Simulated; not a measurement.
# Al4Ga2BiN8: nudged elastic band (part 3 of 3)

Al4Ga2BiN8 (defect cell, 15 atoms in the cell); DFT PBE, scalar-relativistic, plane waves, PAW, spin-polarised; cutoff 420 eV, 3×3×3 k-mesh, Gaussian smearing of 0.02 eV, collinear spins. The structure derives from a Materials Project entry. It belongs to a series of runs on one base structure; here: climbing-image band for the jump of Bi by 3.17 A.

Geometry of the input (Å; fractional positions):
```
3.1683  3.1683  -4.4631
-3.1683  3.1683  4.4631
3.1683  -3.1683  4.4631
Al 0.5034  0.4995  0.5030
Al 0.4966  -0.0005  -0.0039
Al 0.0035  -0.0005  0.5030
Al -0.0035  0.4995  -0.0039
Bi 0.5000  0.5175  0.0175
Ga 0.5000  -0.0092  0.4908
Ga 0.0000  0.5070  0.5070
N  0.2400  0.3675  0.6075
N  0.2615  0.8551  0.1166
N  0.7385  0.8551  0.5936
N  0.7600  0.3675  0.1275
N  0.2227  0.3650  0.1423
N  0.2551  0.8835  0.6284
N  0.7773  0.9197  0.1423
N  0.7449  0.3733  0.6284
```

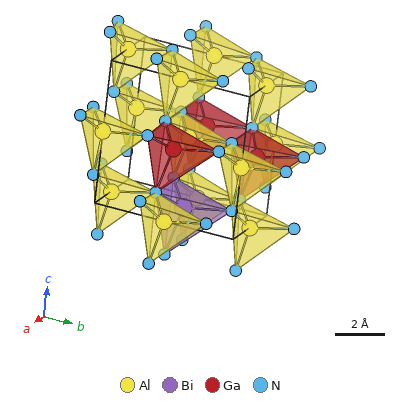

**Figure 1.** The structure as given in the input (polyhedral view of the cell of the calculation, seen slightly off an axis; polyhedra are completed across the faces of the cell). An atom can appear more than once, as a periodic image.

```
electronic states of the nudged elastic band's images, tested at iteration 14, where its forces meet neb.f_tol (images are counted from 0 at the initial end point): SCFs from a neighbouring image's density for 0, 4, 6. They reached no lower state, which does not show that none exists. In this run the tests took 55 SCF iterations
SCF converged after 10 iterations
Magnetization: 1.0741 μB (47.0370 up, 45.9630 down)
Absolute magnetization: 1.2014 μB (∫|ρ↑−ρ↓|, with the PAW one-centre terms)
Spin contamination: 0.0126 ħ² per cell (⟨S²⟩ above its minimum at these occupations)
Per-site moments (μB) at R_I (Å): [(-0.0006183687893071163, 0.7728919842544176), (-0.00022872389763389038, 0.7657523280736387), (-0.0002065846297025958, 0.765987487650481), (-0.0006264970445062629, 0.7732866838415877), (-0.002512328520279401, 0.8511943389533821), (-2.440619531482539e-5, 0.8056181457309118), (0.0016618221627885143, 0.8068396788302147), (0.14924917299443055, 0.7791679355461908), (0.0005003096379594595, 0.7941206125141497), (0.0003613846703140431, 0.7946938003627005), (0.15315869135995822, 0.7785498778525489), (0.1097871236800725, 0.7728919842544176), (0.0023624297541679578, 0.7917010118535475), (0.3938332445701639, 0.7657523280736387), (-0.0004980648144618495, 0.7877302594369187)]
Free energy (F): -25189.079238 eV
Harris-Foulkes:  -25189.079238 eV  (|F-HF|=3.57e-10)
Internal energy: -25189.078357 eV  (E = F + TS)
E sigma→0 (E₀):  -25189.078797 eV
Entropy (-TS):   -0.000881 eV (-0.059 meV/atom)
Fermi energy:    8.697465 eV
--- Per-component energies (eV) ---
  E_band       = -87.853702
  E_kinetic    = 1680.119369
  E_local      = -7725.468099  (includes V_loc(G=0)·N_el)
  E_nonlocal   = 1830.069475
  E_hartree    = 3205.745877
  E_xc         = -929.360288
  E_vxc        = -988.094312  (∫ρ·V_xc dr)
  E_paw        = -17541.432786  (= ΣΔE_a)
  E_vpaw       = -1295.971347  (= ΣTr[D̂ρ^β])
  E_aug_tail   = 0.000126  (compensation charges beyond the density's cutoff)
  E_ewald      = -5708.752033
  E_smearing   = -0.000881  (= −TS)
  E_closure    = -0.000000  (closes the sum)
  Σ components = -25189.079238   (vs F -25189.079238, Δ=0.00e0)
--- Forces (eV/Å), atoms counted from 1 ---
  atom   1  Al     0.02022442    -0.00217695     0.02253494
  atom   2  Al     0.03146054     0.00820697    -0.02228380
  atom   3  Al    -0.02896930    -0.00112727    -0.01074766
  atom   4  Al    -0.01346283    -0.00997099     0.00369441
  atom   5  Bi    -0.00965549    -0.00569077     0.03954168
  atom   6  Ga     0.00900558     0.01019126     0.00360580
  atom   7  Ga     0.00271792     0.00133520     0.00127560
  atom   8  N     -0.00520622     0.01012836    -0.02195055
  atom   9  N      0.00759836     0.00575930     0.01171751
  atom  10  N     -0.01197985     0.00086909    -0.00163455
  atom  11  N     -0.00381952    -0.00098471    -0.00210841
  atom  12  N     -0.00777327     0.00933289    -0.04720566
  atom  13  N     -0.00181938    -0.00845925    -0.00088817
  atom  14  N      0.01018617    -0.02164286     0.01339357
  atom  15  N      0.00150235     0.00424143     0.01109045
  max |Σ_I F_I| component: 3.52e-5 eV/Å
--- Band table (eV; the first three rows and the last of 28) ---
  k-point 0 ↑: bands = ["-14.3933", "-14.3722", "-14.2694", "-14.2210", "-14.1582", "-7.8130", "-6.3915", "-6.3518", "-6.2970", "-5.6354", "-5.6057", "-5.3687", "-5.3404", "-5.1918", "-5.1756", "-4.8690", "-4.8662", "-4.7100", "-4.6529", "-4.5159", "-3.9517", "-3.8992", "-3.7085", "-1.5751", "1.4497", "1.8688", "1.8779", "2.2648", "2.6306", "4.2776", "5.4010", "5.5413", "5.7432", "5.8563", "6.0232", "6.1096", "6.4113", "6.6412", "6.9920", "7.1042", "7.2023", "7.4247", "7.4581", "7.5222", "7.7830", "8.2824", "8.3324", "8.5399", "11.0811", "11.8851", "11.9583", "12.1264", "13.3260", "13.3411", "13.8673", "14.3761", "14.9436", "16.1550", "16.6103", "16.8310", "17.2404", "17.3895"]
  k-point 1 ↑: bands = ["-14.3932", "-14.3721", "-14.2686", "-14.2212", "-14.1581", "-7.4647", "-6.5815", "-6.3666", "-6.3100", "-5.7509", "-5.6081", "-5.4203", "-5.3605", "-5.3141", "-5.1805", "-4.8932", "-4.8810", "-4.8560", "-4.6672", "-4.5419", "-4.0765", "-3.9501", "-3.8022", "-0.8293", "1.9198", "2.3145", "2.4386", "2.8162", "3.1659", "4.3832", "4.7375", "4.8639", "5.1997", "5.4805", "5.7574", "5.9261", "6.0409", "6.2512", "6.3241", "6.4891", "6.7732", "6.9782", "7.3631", "7.4063", "7.5398", "8.0611", "8.4072", "9.4488", "11.9879", "12.4481", "12.7901", "12.9020", "13.7212", "13.9455", "14.5148", "14.6752", "15.2045", "15.7130", "16.1006", "16.6407", "17.0536", "17.2794"]
  k-point 2 ↑: bands = ["-14.3934", "-14.3713", "-14.2685", "-14.2211", "-14.1582", "-7.4883", "-6.5271", "-6.3369", "-6.2748", "-5.9317", "-5.6262", "-5.4084", "-5.3632", "-5.2806", "-5.1789", "-4.9276", "-4.8752", "-4.8560", "-4.5629", "-4.5408", "-4.1624", "-3.8933", "-3.7754", "-0.7906", "1.7754", "2.4843", "2.5372", "3.0237", "3.1233", "3.7568", "4.6168", "4.6764", "5.2387", "5.6687", "5.7551", "5.9772", "5.9907", "6.1724", "6.5357", "6.6923", "7.0000", "7.1024", "7.3020", "7.3034", "7.5242", "7.9242", "8.3082", "9.6789", "12.1407", "12.5707", "12.7702", "12.8417", "13.1840", "14.1517", "14.4931", "14.8475", "15.4366", "15.4754", "15.9272", "16.1465", "16.8831", "17.4110"]
  k-point 13 ↓: bands = ["-14.3920", "-14.3730", "-14.2730", "-14.2247", "-14.1629", "-7.3183", "-6.4653", "-6.3715", "-6.2882", "-5.7332", "-5.5320", "-5.4811", "-5.3664", "-5.2947", "-5.1741", "-4.9453", "-4.8639", "-4.7923", "-4.6094", "-4.3982", "-4.0825", "-3.6896", "-3.5277", "-0.4551", "2.2305", "2.6794", "2.6964", "3.0654", "3.2930", "4.0642", "4.8896", "4.8923", "5.1748", "5.1811", "5.5425", "5.9131", "6.0503", "6.2209", "6.3013", "6.4345", "6.8783", "7.0214", "7.1893", "7.2358", "8.0382", "8.6249", "8.9224", "9.8165", "12.5658", "13.0189", "13.1536", "13.1825", "14.3088", "14.4412", "14.8312", "15.2680", "15.3379", "15.6531", "16.1075", "16.3920", "16.4716", "16.7702"]
this run last wrote the band of iteration 14 to [file]
--- NEB band (7 images, 14 band iterations, 810 SCF iterations, 55 more in tests of the images' electronic states and relaxations of end points) ---
  forward barrier  = 0.517289 eV
  backward barrier = 0.517289 eV
  lagrangian_above_aufbau_ev (what the smearing adds, to first order; not taken off the barriers): saddle image -0.000665 eV, end points -0.000670 and -0.000670 eV
  climbing image's point = of an order that was not read
  energies are F+E_penalty+E_count in eV, relative to image 0
  image     s (Å)  Δ vs image 0  max|band force component| (eV/Å)     M (μB)  M_abs (μB)
      0    0.0000      0.000000                                 —    +1.0741      1.1819
      1    0.8117      0.175553                          4.720e-3    +1.0741      1.1932
      2    1.6234      0.516445                          2.085e-2    +1.0741      1.1907
      3    2.4353      0.398171                          9.626e-3    +1.0000      1.0787
  *   4    3.2473      0.517289                          4.658e-2    +1.0741      1.2014
      5    4.0357      0.165566                          9.394e-3    +1.0741      1.1925
      6    4.8242      0.000000                                 —    +1.0741      1.1818
  climbing-image geometry (image 4):
  cell:  # Å, volume = 179.2033 Å³
    - [3.1682734759, 3.1682734759, -4.4631407588]
    - [-3.1682734759, 3.1682734759, 4.4631407588]
    - [3.1682734759, -3.1682734759, 4.4631407588]
  atoms:
    - { symbol: Al, position: [0.5039338658220451, 0.5135673431761126, 0.5490223988420835] }
    - { symbol: Al, position: [0.5209205437214119, -0.021087709369379704, -0.014597907792043285] }
    - { symbol: Al, position: [-0.006851809843192086, -0.0211057915995721, 0.4576715693142147] }
    - { symbol: Al, position: [-0.03490990040337505, 0.5138725097053086, 0.009702549536885874] }
    - { symbol: Bi, position: [0.1578447503818178, 0.13884492021480846, -0.019203095580394913] }
    - { symbol: Ga, position: [0.5016131949090263, -0.0008425386373704248, 0.4972997581532074] }
    - { symbol: Ga, position: [-0.020803480405391508, 0.4778841483321533, 0.4987490901162395] }
    - { symbol: N, position: [0.22052040959674057, 0.34078915362327783, 0.6261093488454403] }
    - { symbol: N, position: [0.2780103030736393, 0.8729321279045413, 0.1172779958783021] }
    - { symbol: N, position: [0.7553953272350347, 0.872849534845953, 0.5949631924758607] }
    - { symbol: N, position: [0.7157234832892416, 0.34084386038205533, 0.12044805643051382] }
    - { symbol: N, position: [0.2726944403198971, 0.469781104884664, 0.1975135361832337] }
    - { symbol: N, position: [0.24308931914881873, 0.8598104909432057, 0.6164287053755688] }
    - { symbol: N, position: [0.821788117965825, 0.929465034855907, 0.10725284694020536] }
    - { symbol: N, position: [0.7376981018551275, 0.37906247750500266, 0.6413619554140162] }
```

**The last band as extended XYZ (Å, eV, eV/Å)**
```
15
Lattice="3.1683 3.1683 -4.4631 -3.1683 3.1683 4.4631 3.1683 -3.1683 4.4631" Properties=species:S:1:pos:R:3:forces:R:3 image=0 energy=-25189.59653
Al    1.6060    1.5840    2.2274    0.0019  -0.0006   0.0047
Al    1.5622    1.5842   -2.2358   -0.0019   0.0006   0.0047
Al    1.6060   -1.5840    2.2274    0.0019   0.0006   0.0047
Al   -1.6060    1.5840    2.2274   -0.0019  -0.0006   0.0047
Bi    0.0000    3.1683    0.1560    0.0000   0.0000   0.0131
Ga    3.1683    0.0000   -0.0822    0.0000   0.0000   0.0032
Ga    0.0000    0.0000    4.5252    0.0000   0.0000  -0.0037
N     1.5207    0.0000    3.2805   -0.0014   0.0000  -0.0115
N    -1.5113    3.1683    3.1700    0.0010   0.0000   0.0023
N     1.5113    3.1683    3.1700   -0.0010   0.0000   0.0023
N     1.6475    3.1683   -1.1826    0.0014   0.0000  -0.0115
N     0.0000    1.4109    1.2704    0.0000   0.0004  -0.0052
N     0.0000    1.6163    5.6090    0.0000   0.0043  -0.0013
N     0.0000    4.9256    1.2704    0.0000  -0.0005  -0.0051
N     3.1683    1.5519    1.1459    0.0000  -0.0043  -0.0013
15
Lattice="3.1683 3.1683 -4.4631 -3.1683 3.1683 4.4631 3.1683 -3.1683 4.4631" Properties=species:S:1:pos:R:3:forces:R:3 image=1 energy=-25189.42097
Al    1.6573    1.6421    2.3861   -0.0310  -0.0428  -0.0640
Al    1.6247    1.5724   -2.3899   -0.0274   0.0012   0.0512
Al    1.5439   -1.5957    2.0732    0.0257  -0.0008   0.0490
Al   -1.6573    1.6420    2.3862    0.0308  -0.0442  -0.0638
Bi   -0.0002    2.7060    0.0425    0.0039   0.2894   0.1282
Ga    3.1683    0.0909   -0.0456   -0.0005  -0.0447  -0.0215
Ga    0.0001    0.0065    4.4928   -0.0030  -0.0094   0.0312
N     1.5104   -0.0646    3.2321    0.0013   0.0050   0.0305
N    -1.5383    3.2818    3.2351    0.0360  -0.0716  -0.0528
N     1.5381    3.2818    3.2350   -0.0345  -0.0719  -0.0518
N     1.6577    3.1036   -1.2309   -0.0005   0.0045   0.0303
N     0.0000    1.3082    1.5503   -0.0010  -0.1047  -0.1168
N     0.0001    1.6400    5.5449    0.0005  -0.0126   0.0229
N     0.0001    4.5809    1.0462   -0.0011   0.1433   0.0517
N     3.1683    1.6221    1.2208    0.0008  -0.0408  -0.0244
15
Lattice="3.1683 3.1683 -4.4631 -3.1683 3.1683 4.4631 3.1683 -3.1683 4.4631" Properties=species:S:1:pos:R:3:forces:R:3 image=2 energy=-25189.08008
Al    1.7122    1.6859    2.4995    0.0047   0.0009   0.0062
Al    1.6770    1.5371   -2.4887   -0.0070  -0.0025  -0.0068
Al    1.4921   -1.6310    1.9745    0.0022  -0.0066  -0.0153
Al   -1.7124    1.6858    2.5002   -0.0059   0.0010   0.0081
Bi   -0.0009    2.1363   -0.1857    0.0168  -0.0651  -0.0219
Ga    3.1686    0.1352   -0.0087   -0.0058  -0.0015  -0.0189
Ga    0.0001   -0.0118    4.4385   -0.0057  -0.0017  -0.0012
N     1.5114   -0.1069    3.1752    0.0053  -0.0008   0.0114
N    -1.6051    3.3782    3.3351    0.0098  -0.0031  -0.0029
N     1.6047    3.3778    3.3347   -0.0042   0.0051  -0.0010
N     1.6566    3.0611   -1.2875   -0.0087   0.0004   0.0107
N    -0.0002    1.4661    1.7674   -0.0008   0.0284   0.0299
N     0.0003    1.6275    5.5023    0.0008  -0.0038   0.0051
N     0.0005    4.2844    0.9569   -0.0043   0.0463  -0.0136
N     3.1682    1.6644    1.2651    0.0029   0.0028   0.0102
15
Lattice="3.1683 3.1683 -4.4631 -3.1683 3.1683 4.4631 3.1683 -3.1683 4.4631" Properties=species:S:1:pos:R:3:forces:R:3 image=3 energy=-25189.19836
Al    1.7268    1.5830    2.5490   -0.0032   0.0002  -0.0014
Al    1.7039    1.5854   -2.5182   -0.0006   0.0002   0.0022
Al    1.4644   -1.5828    1.9450    0.0004  -0.0005   0.0005
Al   -1.7267    1.5830    2.5491    0.0029  -0.0007  -0.0015
Bi   -0.0001    1.5798   -0.2795    0.0025   0.0020  -0.0013
Ga    3.1683    0.0897   -0.0013   -0.0013  -0.0008   0.0097
Ga    0.0000   -0.0909    4.4632   -0.0011  -0.0014   0.0030
N     1.5724   -0.1833    3.2781    0.0007  -0.0008   0.0015
N    -1.5702    3.3506    3.2746   -0.0051   0.0043  -0.0020
N     1.5702    3.3507    3.2746    0.0053   0.0037  -0.0033
N     1.5959    2.9849   -1.1850   -0.0005  -0.0009   0.0018
N     0.0000    1.5835    1.7849    0.0001  -0.0048  -0.0008
N     0.0000    1.5839    5.5056   -0.0002   0.0018  -0.0024
N     0.0000    4.7615    0.8410    0.0000  -0.0028  -0.0030
N     3.1683    1.5830    1.2977    0.0001   0.0004  -0.0030
15
Lattice="3.1683 3.1683 -4.4631 -3.1683 3.1683 4.4631 3.1683 -3.1683 4.4631" Properties=species:S:1:pos:R:3:forces:R:3 image=4 energy=-25189.07924
Al    1.7089    1.4843    2.4934    0.0202  -0.0022   0.0225
Al    1.6710    1.6299   -2.4842    0.0315   0.0082  -0.0223
Al    1.4952   -1.5386    1.9790   -0.0290  -0.0011  -0.0107
Al   -1.7080    1.4867    2.4926   -0.0135  -0.0100   0.0037
Bi   -0.0006    1.0008   -0.1705   -0.0097  -0.0057   0.0395
Ga    3.1675    0.0110   -0.0230    0.0090   0.0102   0.0036
Ga    0.0002   -0.1320    4.4517    0.0027   0.0013   0.0013
N     1.6026   -0.2053    3.3312   -0.0052   0.0101  -0.0220
N    -1.5133    3.2749    3.1786    0.0076   0.0058   0.0117
N     1.5129    3.2737    3.1796   -0.0120   0.0009  -0.0016
N     1.5693    2.9659   -1.1356   -0.0038  -0.0010  -0.0021
N     0.0014    1.7266    1.7612   -0.0078   0.0093  -0.0472
N    -0.0009    1.5413    5.5037   -0.0018  -0.0085  -0.0009
N    -0.0013    5.2086    0.9593    0.0102  -0.0216   0.0134
N     3.1683    1.5062    1.2618    0.0015   0.0042   0.0111
15
Lattice="3.1683 3.1683 -4.4631 -3.1683 3.1683 4.4631 3.1683 -3.1683 4.4631" Properties=species:S:1:pos:R:3:forces:R:3 image=5 energy=-25189.43096
Al    1.6559    1.5289    2.3818   -0.0243   0.0393  -0.0580
Al    1.6225    1.5959   -2.3862   -0.0294  -0.0015   0.0593
Al    1.5457   -1.5723    2.0771    0.0297   0.0012   0.0570
Al   -1.6558    1.5291    2.3816    0.0248   0.0436  -0.0552
Bi   -0.0005    0.4494    0.0485    0.0085  -0.2848   0.1095
Ga    3.1681   -0.0057    0.0306   -0.0024   0.0070   0.0252
Ga    0.0002   -0.0878    4.4162   -0.0009   0.0436  -0.0219
N     1.5375   -0.1094    3.2330   -0.0354   0.0703  -0.0587
N    -1.5116    3.2322    3.2340    0.0005  -0.0006   0.0339
N     1.5113    3.2321    3.2339   -0.0038  -0.0008   0.0325
N     1.6315    3.0591   -1.2305    0.0347   0.0701  -0.0572
N     0.0002    1.8625    1.5429   -0.0018   0.0939  -0.1166
N     0.0000    1.5296    5.5462    0.0002   0.0119   0.0228
N     0.0000    4.9139    1.0515   -0.0013  -0.1383   0.0464
N     3.1682    1.5486    1.2183    0.0010   0.0449  -0.0192
15
Lattice="3.1683 3.1683 -4.4631 -3.1683 3.1683 4.4631 3.1683 -3.1683 4.4631" Properties=species:S:1:pos:R:3:forces:R:3 image=6 energy=-25189.59653
Al    1.6060    1.5842    2.2274    0.0020   0.0007   0.0046
Al    1.5622    1.5840   -2.2358   -0.0020  -0.0006   0.0047
Al    1.6060   -1.5842    2.2274    0.0020  -0.0007   0.0046
Al   -1.6060    1.5842    2.2274   -0.0020   0.0006   0.0047
Bi    0.0000    0.0000    0.1560    0.0000   0.0000   0.0132
Ga    3.1683    0.0000    0.0621    0.0000   0.0000  -0.0036
Ga    0.0000    0.0000    4.3809    0.0000   0.0000   0.0033
N     1.5113    0.0000    3.1699   -0.0012   0.0000   0.0024
N    -1.5207    3.1683    3.2805    0.0014   0.0000  -0.0116
N     1.5207    3.1683    3.2805   -0.0014   0.0000  -0.0116
N     1.6570    3.1683   -1.2932    0.0012   0.0000   0.0024
N     0.0000    1.7574    1.2704    0.0000  -0.0005  -0.0051
N     0.0000    1.5519    5.6090    0.0000  -0.0044  -0.0014
N     0.0000    4.5792    1.2704    0.0000   0.0005  -0.0051
N     3.1683    1.6164    1.1459    0.0000   0.0044  -0.0014
```

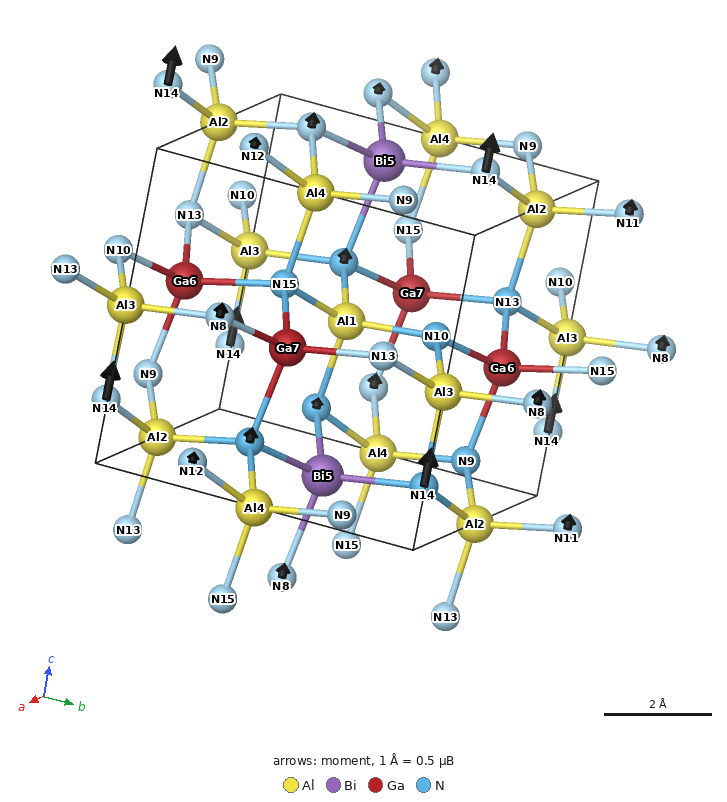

**Figure 2.** Magnetic moments of the sites as black arrows (ball-and-stick view of the cell of the calculation, seen slightly off an axis; neighbours outside the cell are drawn fainter; atoms are numbered from 1 in the order of the input); small moments hardly show. The run is collinear, so the axis drawn is arbitrary. Site moments: N14 (0.39 μB); N8, N11 (0.15 μB); N12 (0.11 μB). They are counted near the atoms and needn't add up to the moment of the cell.

Cost: a run of the PBE path search behind this (15 atoms in its input) took 8.4 min of wall time on 4 threads of AMD EPYC 9R14 (Zen 4), with a peak memory of 2.3 GiB. Command: `dft run input.yaml --threads 4 --pin off --max-ram 8192MiB --backend cpu --events-out ev --progress --plain --runs-dir out`. The host was shared, so the time is rough. The program was a development build.
